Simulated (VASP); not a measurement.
Optical-spectrum calculation of KTaO₃ (part 4 of 4)

KTaO₃ (Pm-3m, 5 atoms in the cell); Kohn-Sham DFT of a periodic cell, PBE, VASP PAW PBE potentials, recommended, no spin polarisation (VASP 6.6.1); cutoff 520 eV, 8×8×8 k-mesh, Gaussian smearing of 0.03 eV. The structure derives from an entry of the Crystallography Open Database.

Geometry of the input (Å; fractional positions):
```
3.9891  0.0000  0.0000
0.0000  3.9891  0.0000
0.0000  0.0000  3.9891
K  0.5000  0.5000  0.5000
Ta 0.0000  0.0000  0.0000
O  0.5000  0.0000  0.0000
O  0.0000  0.5000  0.0000
O  0.0000  0.0000  0.5000
```

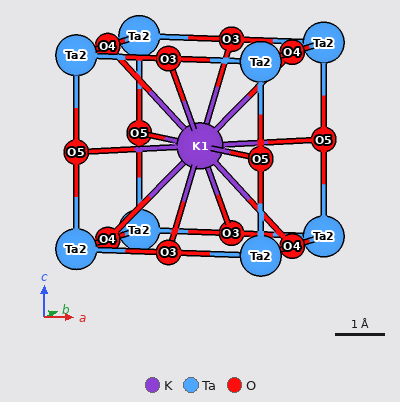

*The structure as given in the input (ball-and-stick view of the cell of the calculation, seen slightly off an axis; atoms are numbered from 1 in the order of the input). An atom can appear more than once, as a periodic image.*

**Key numbers**

- outcome: converged
- space group (tolerance 0.01 Å): Pm-3m (221)
- electrons treated: 38
- free energy: −41.0314 eV
- gap on the k-point mesh: 2.17 eV
- pressure: 5.96 GPa
- largest force (length of the vector): under 0.001 eV/Å
- hardware: 2 threads of Intel Xeon (Emerald Rapids), 192 GiB of memory available, shared host
- wall time: 35 s (CPU time 64 s)
- peak memory: 0.3 GiB

**Notes**

Spin–orbit coupling is left out, which matters for Ta. The cell is under a pressure of 6.0 GPa at this level, so it is not at its volume of zero pressure.
